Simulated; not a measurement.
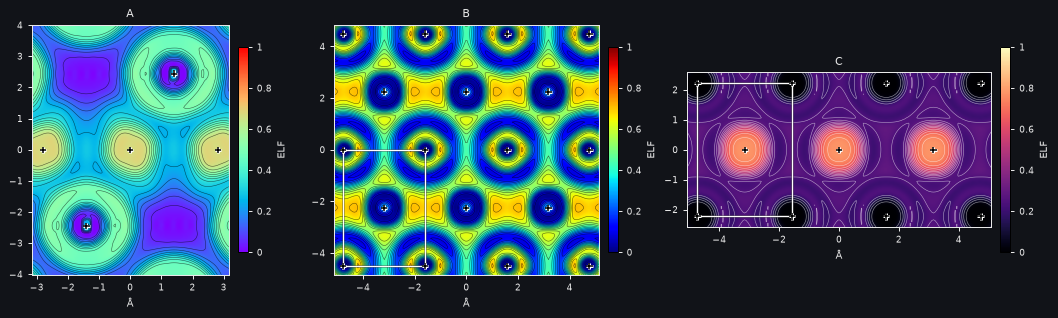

The ELF of 3 systems, each on a plane through atoms (crosses mark nuclei in the plane).

Method: Kohn-Sham DFT of a periodic cell, PBEsol, built-in PAW.

System 1: InRh, the (011) plane of the conventional cell. Space group Pm-3m; computed pressure about 6 GPa in this cell.

System 2: TePt, the (110) plane of the conventional cell. Space group P6₃/mmc; a structure from a database of computed crystals, not necessarily the ambient phase; computed pressure about −3 GPa in this cell.

```
CELL_PARAMETERS angstrom
4.23427 0.00000 0.00000
-2.11713 3.66698 0.00000
0.00000 0.00000 5.62377
ATOMIC_POSITIONS crystal
Pt 0.00000 0.00000 0.00000
Pt 0.00000 0.00000 0.50000
Te 0.33333 0.66667 0.25000
Te 0.66667 0.33333 0.75000
```

System 3: TiAl, the (11̄0) plane of the conventional cell. Space group Pm-3m; a structure from a database of computed crystals, not necessarily the ambient phase; computed pressure about −2 GPa in this cell.

Match each panel to its system.

Answer. Panel A is system 2, TePt: the plane holds Pt and Te. Te–Pt (2.82 Å): the ELF is about 0.40 at the midpoint and 0.30 at its lowest between the atoms; no localised pair shows between them. Panel B is system 3, TiAl: the plane holds Ti and Al. Ti–Al (2.75 Å): the ELF is about 0.25 at the midpoint (no shared electron pair shows on this line). Panel C is system 1, InRh: the plane holds In and Rh. In–Rh (2.73 Å): the ELF is about 0.25 at the midpoint; no localised pair shows between them.

Cost: 3 timed runs behind this (PBEsol single point; inputs of 2 to 4 atoms) took 0.99 to 3.5 s of wall time each, on 1 to 2 threads of Intel Xeon Platinum 8375C (Ice Lake) or Intel Xeon at 2.3 GHz. Launch command of the longest: `dft run input.yaml --threads 1 --pin off --max-ram 3584MiB --backend cpu --events-out ev --progress --plain --runs-dir out`. The hosts were shared with other jobs. The program was a development build.
